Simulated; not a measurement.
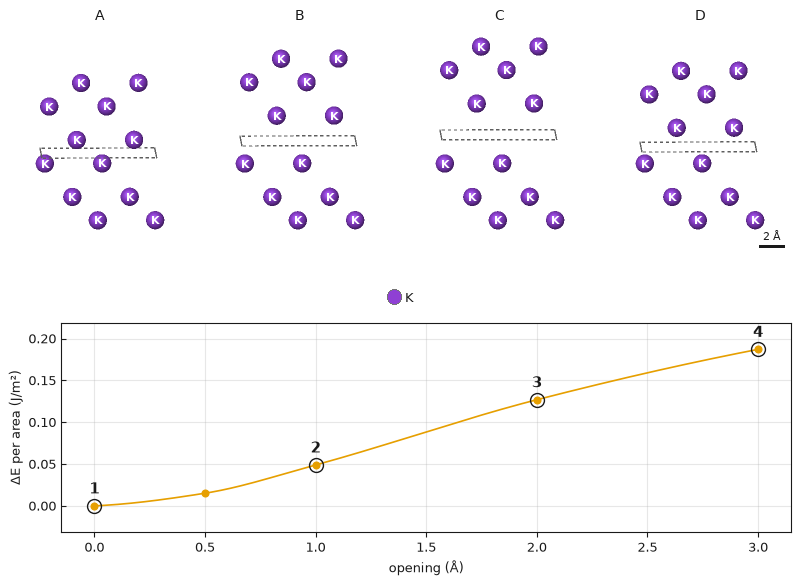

Energy scan for crystalline K (P-1), in which the crystal is pulled apart rigidly along the normal of the (0 −1 0) plane of the conventional cell, at a cut between a plane of K below and one of K above, 2.35 Å apart. One cut stands in each cell, which starts 14.1 Å high; nothing is relaxed, and the dashed outline marks the cut. The frames are shuffled; the numbered points of the plot belong to them. Style: ball-and-stick. Shown: the layers on both sides of the cut, from the side, nearly along the cut plane.

Method: DFT PBE, scalar-relativistic, plane waves, PAW. Set-up: plane-wave cutoff 420 eV; k-point mesh 13 × 9 × 5; occupations gaussian; smearing width 0.15 eV; no spin polarisation. Energies (free energies at the smearing named) are counted from the relaxed crystal.

**Which frame belongs to which numbered point?**

Point 1 is frame A (the opening 0.00 Å, 0.000 J/m²); 2 is frame D (the opening 1.00 Å, 0.049 J/m²); 3 is frame B (the opening 2.00 Å, 0.127 J/m²); 4 is frame C (the opening 3.00 Å, 0.187 J/m²). At the widest opening, 3.00 Å, the energy has risen by 0.187 J/m², and it is still rising, so the work of separation is somewhat larger. The steepest rise lies between 1.00 Å and 2.00 Å, with a mean traction of about 0.78 GPa.

Cost: 5 of the runs behind this (PBE single point; inputs of 6 atoms) took 1.9 to 2.5 min of wall time each (median 2.2 min), on 2 threads of Arm Neoverse V1. Launch command: `dft run input.yaml --threads 2 --pin off --max-ram 5120MiB --backend cpu --events-out ev --progress --plain --runs-dir out`. The hosts were shared, so the times are rough. The program was a development build.
